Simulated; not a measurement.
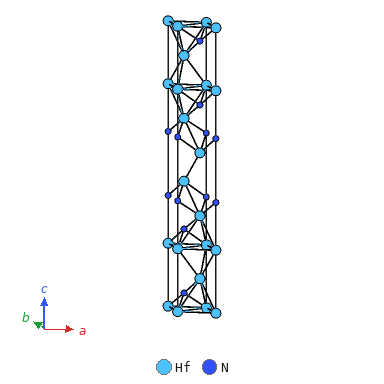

System: Hf₃N₂, space group R-3m (No. 166). The picture shows the conventional cell.

The given structure:
```cif
data_structure
_symmetry_space_group_name_H-M 'P 1'
_symmetry_Int_Tables_number 1
_cell_length_a 7.9650
_cell_length_b 7.9650
_cell_length_c 7.9650
_cell_angle_alpha 23.222
_cell_angle_beta 23.222
_cell_angle_gamma 23.222
_cell_volume 68.97
loop_
_atom_site_label
_atom_site_type_symbol
_atom_site_fract_x
_atom_site_fract_y
_atom_site_fract_z
_atom_site_occupancy
Hf1 Hf 0.77955 0.77955 0.77955 1
Hf2 Hf 0.22045 0.22045 0.22045 1
Hf3 Hf 0.00000 0.00000 0.00000 1
N1 N 0.61201 0.61201 0.61201 1
N2 N 0.38799 0.38799 0.38799 1
```

One of the inputs:
```
crystal:
  lattice:
    - [1.6030828931, 0.9255403398, 7.7472967325]
    - [-1.6030828931, 0.9255403398, 7.7472967325]
    - [0.0, -1.8510806797, 7.7472967325]
  atoms:
    - { symbol: Hf, position: [0.7795210065, 0.7795210065, 0.7795210065] }
    - { symbol: Hf, position: [0.2204789935, 0.2204789935, 0.2204789935] }
    - { symbol: Hf, position: [0.0, 0.0, 0.0] }
    - { symbol: "N", position: [0.6120191938, 0.6120191938, 0.6120191938] }
    - { symbol: "N", position: [0.3879808062, 0.3879808062, 0.3879808062] }
basis:
  ecutwfc: 500
  ecutrho_ratio: 4
kpoints:
  mp_grid: { grid: [8, 8, 8] }
hamiltonian:
  xc: r2scan
  dispersion: d4
scf:
  occupations: { method: gaussian, width: 0.05 }
output:
  forces: true
  stress: true
  eigenvalues: true
relax:
  f_tol: 0.01
  max_steps: 40
  cell: { stress_tol: 0.1, fix: [volume] }
```

Launched with:
```bash
dft run input.yaml --threads 4 --pin off --max-ram 8192MiB --backend cpu --events-out ev --progress --plain --runs-dir out
```

Computed with an electronic-structure code: plane-wave density functional theory, PAW datasets, Gaussian smearing 0.05 eV: equation of state, the given zero-pressure cell scaled in volume with shape and atoms relaxed (as far as symmetry leaves them free). Level: r2SCAN with D4, no spin polarisation. The state reached is without moments.

```csv
setting,value
exact exchange fraction,0
fraction rule,fixed
exchange screening,0 1/Å
wave cutoff,500 eV
k mesh,8×8×8
```

V(given) is 13.79 Å³/atom.

Predict the energy above the given cell and pressure against V/V(given). The V/V(given) takes the values 0.96, 0.98, 1.00, 1.02, 1.04.

The energy above the given cell is 16.48 meV/atom at V/V(given) 0.96 and 14.44 meV/atom at 1.04; the lowest computed point is at V/V(given) 1.00 (0.00 meV/atom). The pressure falls from 9.90 GPa at V/V(given) 0.96 to −8.13 GPa at 1.04, and changes sign near 1.00. The bulk modulus is 224 GPa. The bulk modulus pressure slope is 3.83.

```json
{"V/V(given)": "0.96", "energy above the given cell (meV/atom)": "16.48", "pressure (GPa)": "9.90"}
{"V/V(given)": "0.98", "energy above the given cell (meV/atom)": "3.99", "pressure (GPa)": "4.70"}
{"V/V(given)": "1.00", "energy above the given cell (meV/atom)": "0.00", "pressure (GPa)": "0.00"}
{"V/V(given)": "1.02", "energy above the given cell (meV/atom)": "3.72", "pressure (GPa)": "-4.27"}
{"V/V(given)": "1.04", "energy above the given cell (meV/atom)": "14.44", "pressure (GPa)": "-8.13"}
```

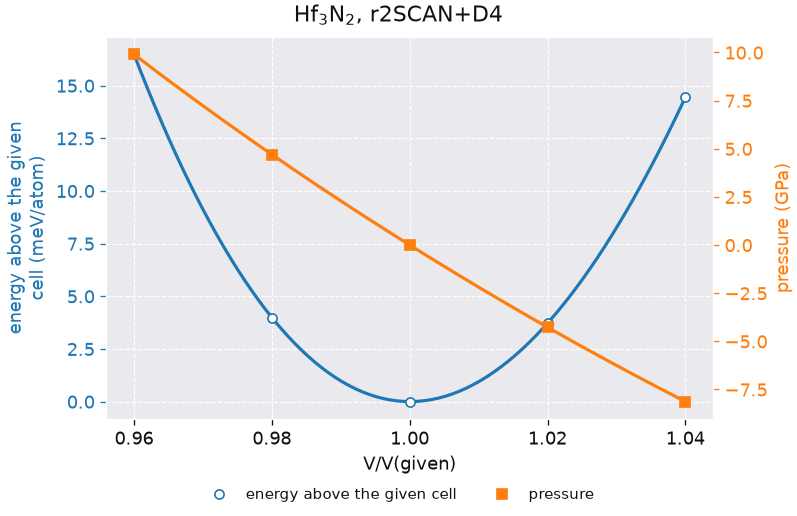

Keep in mind: no spin-orbit coupling, which matters for these elements.

Cost: 5 of the runs behind this (inputs of 5 atoms) took 39 to 63 s of wall time each (median 43 s), on 4 threads of Arm Neoverse V1. The hosts were shared, and the program was a development build.
